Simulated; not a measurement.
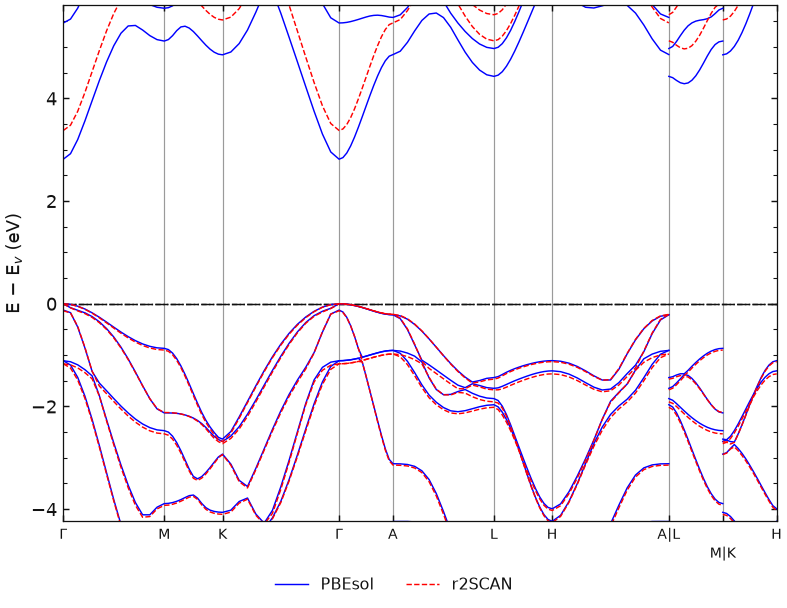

Band structures of AlGaN₂, space group P3m1 (No. 156), 4 atoms in the cell (a = 3.145 Å, c = 5.097 Å (hexagonal axes)), by two methods on the same cell. Each is counted from its own valence-band top.

Question: What changes from one method to the other?

Answer: PBEsol gives a gap of 2.82 eV along the path and r2SCAN gives a gap of 3.38 eV along the path. Over the top 3 filled bands the two differ by 0.03 eV on average.

Settings. PBEsol: built-in PAW, no spin polarisation, no spin-orbit coupling, 10×10×5 k mesh, 420 eV cutoff, Fermi-Dirac smearing of 0.05 eV. r2SCAN: built-in PAW, no spin polarisation, no spin-orbit coupling, 10×10×5 k mesh, 500 eV cutoff, Fermi-Dirac smearing of 0.05 eV.

The PAW data sets were made with another functional. LDA, GGA and most meta-GGA functionals understate gaps. The cell comes from a database of computed structures, and whether it is the stable form of this composition wasn't checked.

Wall-clock times with 4 atoms in the input: PBEsol band structure, 6.6 s; r2SCAN band structure, 15 s. They ran on one thread of Intel Xeon at 2.3 GHz. The times give a sense of scale, and aren't a controlled comparison. The hosts were shared with other jobs. The program was a development build.
